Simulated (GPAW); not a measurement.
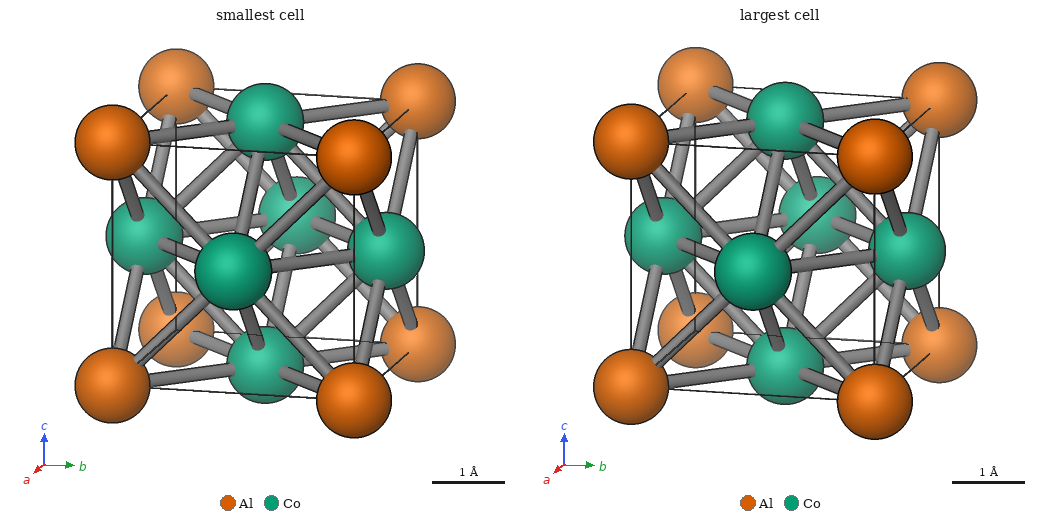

AlCo3, Cu₃Au (L1₂) type, space group Pm-3m (No. 221), relaxed (cell and atoms, zero pressure) with five choices of dispersion term on top of PBEsol; the smallest and the largest of the relaxed conventional cells are drawn to one scale (sticks follow a distance rule). The start was a structure listed in the Materials Project. It needn't be the stable form of this composition.

Alike in all runs: GPAW 26.7.0; functional PBEsol; potentials PAW data sets generated in the run's folder for this functional; cutoff 600 eV; k mesh 6 × 6 × 6 on the run's cell of 4 atoms; occupations fermi-dirac, width 0.05 eV; collinear spin, ferromagnetic start; no spin-orbit coupling. All runs are metallic.

```tsv
level	volume (Å³/atom)	a (Å)	moment (μB/atom)
none	11.01	3.531	0.93
D4	10.84	3.513	0.92
D3	?	?	?
D3(BJ)	10.71	3.499	0.91
D3(BJ)-ATM	10.77	3.506	0.92
```

Q: What does D3 give?

A: Volume 10.71 Å³/atom; a 3.499 Å; moment 0.91 μB/atom. That is level with D3(BJ) in volume.

Q: Order the levels by the relaxed volume, smallest first.

A: D3(BJ) and D3 (10.71 Å³/atom), D3(BJ)-ATM (10.77 Å³/atom), D4 (10.84 Å³/atom), none (11.01 Å³/atom). Rows within a few tenths of a per cent can't be told apart.

Caveat: each step starts from the last one's moments, so a moment once lost doesn't come back; the grids may change between steps; pairwise dispersion terms can overbind metals strongly.

Cost: 5 timed runs behind this (inputs of 4 atoms) took 2.8 to 3 min of wall time each (median 2.9 min), on one thread of Arm Neoverse V1. Of these: PBEsol cell relaxation, 2.8 min; PBEsol+D3(BJ) cell relaxation, 2.9 min; PBEsol+D3 cell relaxation, 2.9 min; PBEsol+D4 cell relaxation, 3 min. Each time covers all that its run computed. The hosts were shared with other jobs.
